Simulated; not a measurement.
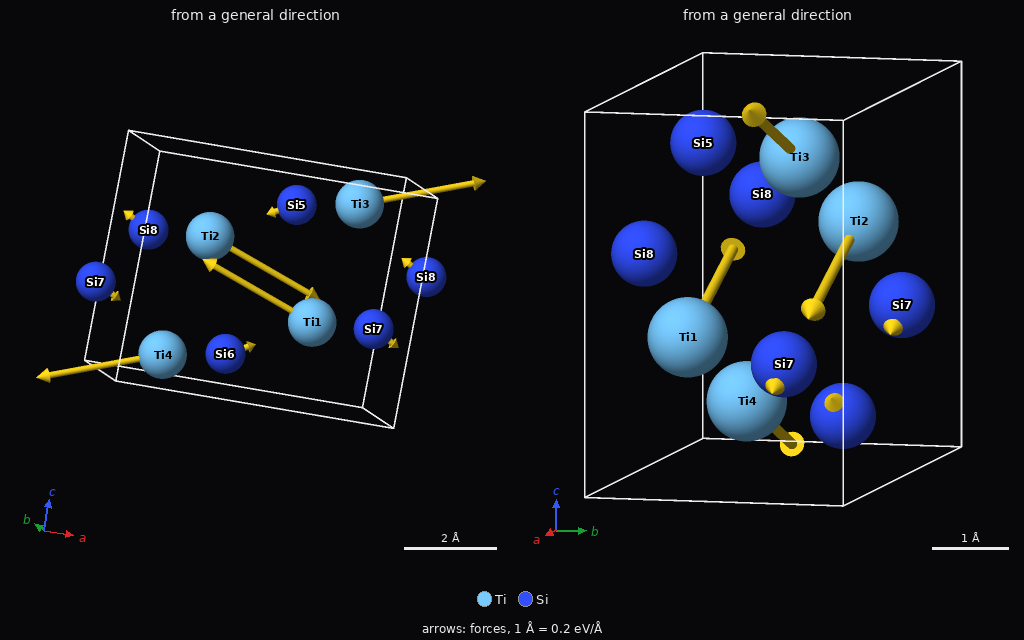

A spheres-only rendering, viewed from two general directions. Lines trace the edges of the simulation cell. The arrows are the computed forces on the atoms.

System: TiSi. Computational set-up: DFT r2SCAN, scalar-relativistic, plane waves, PAW, a kinetic-energy cutoff of 500 eV, k-grid 6×12×8, Gaussian smearing of 0.15 eV, no spin polarisation.

Are the forces small enough to call this converged?

No. The atoms still feel forces of up to about 0.47 eV/Å, far above a usual threshold of 0.01 to 0.03 eV/Å.

Which atom is pushed hardest?

All Ti atoms, about 0.47 eV/Å.

Its origin is a structure listed in the Materials Project. The cell was then strained or its atoms displaced on purpose. A calculation with the program used it as input.

Run time: the r2SCAN single point behind this (8 atoms in its input) took 37 s on 2 threads of Intel Xeon Platinum 8488C (Sapphire Rapids), with a peak memory of 1 GiB. The host was shared with other jobs. The program was a development build.
